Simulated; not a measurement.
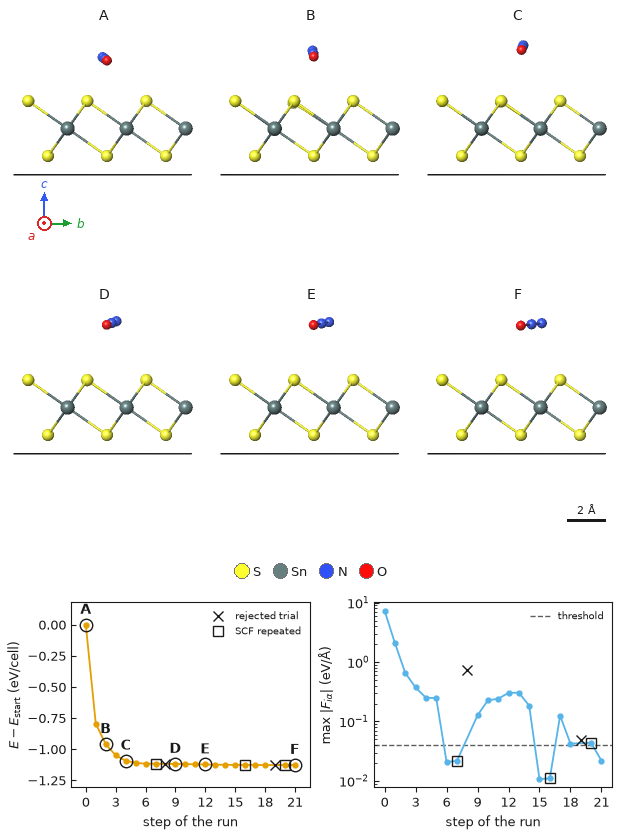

Frames of a constrained relaxation of a slab of composition Sn₉S₁₈N₂O (cut from the P-3m1 phase), marked on the history of the run. The picture is a ball-and-stick view of the cell of the calculation, outlined in the plane, without the vacuum (origin shifted), seen along the a axis.

Case: 1 N2O a cell, tilted, over a hollow S-S-S site. The slab is the (0 0 1) face of SnS2 with N2O on it. 9 atoms are held fixed.

The calculation used an electronic-structure code, DFT PBE+D3(BJ), scalar-relativistic, plane waves, PAW. Set-up: plane-wave cutoff 420 eV; k-point mesh 2 × 2 × 1; occupations gaussian; smearing width 0.05 eV; no spin polarisation; dipole correction; atoms relaxed in a fixed cell; force threshold 0.04 eV/Å; at most 100 steps.

### What happens along the run?

The largest move is that of an N atom, 1.59 Å at 64° to the normal (+c side). By element the largest moves are N 1.59 Å, O 0.75 Å. S and Sn stay in place. The lattice vectors keep their values. Some distances before and after: N–N 1.230 → 1.137 Å, N–O 1.208 → 1.189 Å. Over 16 accepted moves (21 points after the start) the energy falls by 1.126 eV per cell of the calculation. Largest force component: 7.3 eV/Å at the start, 0.022 eV/Å at the end. The line search rejected the trial steps at points 8, 19 of the run, counted from 0. 3 steps only repeated the SCF at the same geometry. The forces were under the threshold at step 6 (counted from 0), but the run went on from there. The run took 9.7 min on 4 threads of Arm Neoverse V2, on a shared host, peak memory 6.4 GiB. From step 0 to 2: an N atom moves most (0.39 Å), energy −0.958 eV per cell of the calculation. From step 2 to 4: N and O atoms move most (0.36 Å), energy −0.133 eV per cell of the calculation. From step 4 to 9: an N atom moves most (0.41 Å), energy −26.0 meV per cell of the calculation. From step 9 to 12: an N atom moves most (0.33 Å), energy −4.3 meV per cell of the calculation. From step 12 to 21: an N atom moves most (0.43 Å), energy −4.4 meV per cell of the calculation.

```tsv
step	E − E(0), meV/atom	largest force component, eV/Å	note
0	0.00	7.3090	
1	-26.46	2.0814	
2	-31.95	0.6573	
3	-34.94	0.3740	
4	-36.37	0.2509	
5	-36.93	0.2478	
6	-37.17	0.0209	
7	-37.17	0.0216	same geometry, SCF repeated
8	-37.13	0.7506	rejected
9	-37.24	0.1270	
10	-37.28	0.2273	
11	-37.33	0.2415	
12	-37.38	0.3036	
13	-37.43	0.3056	
14	-37.47	0.1852	
15	-37.49	0.0107	
16	-37.49	0.0110	same geometry, SCF repeated
17	-37.51	0.1254	
18	-37.53	0.0424	
19	-37.52	0.0486	rejected
20	-37.53	0.0438	same geometry, SCF repeated
21	-37.53	0.0220
```
